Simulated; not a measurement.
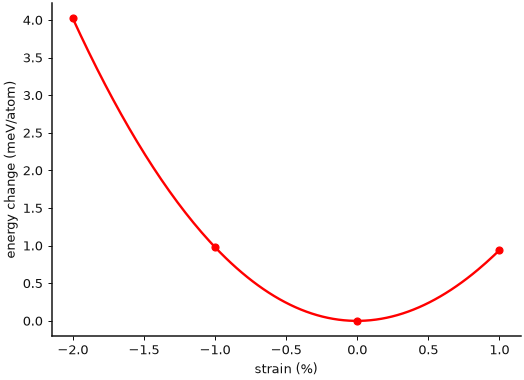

Plotted: energy change against strain.

Computed with an electronic-structure code: energy, stress and cell of a relaxed crystal along a series of strains, atoms and what the cell freedom names relaxed within the symmetry; stress is positive in compression; plane waves with PAW datasets, Γ-centred k mesh; energies extrapolated to zero smearing. Level: r2SCAN, no spin polarisation.

For which of these solids was it computed?
A. Cu, P6_3/mmc (No. 194), 11.4 Å³/atom, strain kind biaxial ab
B. ZrS₂, P-3m1 (No. 164), 24.0 Å³/atom, strain kind uniaxial a
C. Te₂Mo, P-6m2 (No. 187), 64.2 Å³/atom, strain kind isotropic
D. P, Pmna (No. 53), 132.9 Å³/atom, strain kind uniaxial c

Answer. B, ZrS₂: energy change from 0.00 meV/atom to 4.02 meV/atom. The others give: Te₂Mo, energy change from 0.00 meV/atom to 54.86 meV/atom; P, energy change from 0.00 meV/atom to 6.78 meV/atom; Cu, energy change from 0.00 meV/atom to 23.05 meV/atom.

For Cu, limits of the calculation: given cell holds a small stress on this mesh.

For P, limits of the calculation: a crossing between the sampled k points may be missed; xc potential rough in thin density.

For Te₂Mo, limits of the calculation: xc potential rough in thin density.

Wall times: r2SCAN single point (4 runs, 3 to 4 atoms), 6.3 to 94 s each; r2SCAN cell relaxation (11 runs, 3 to 4 atoms), 4.7 to 9.3 min each; r2SCAN relaxation (5 runs, 3 atoms), 4.9 to 6.9 min each. They ran on one thread of various AMD EPYC, Arm Neoverse and Intel Xeon processors. Each time covers all that its run computed. The hosts were shared, and the program was a development build.
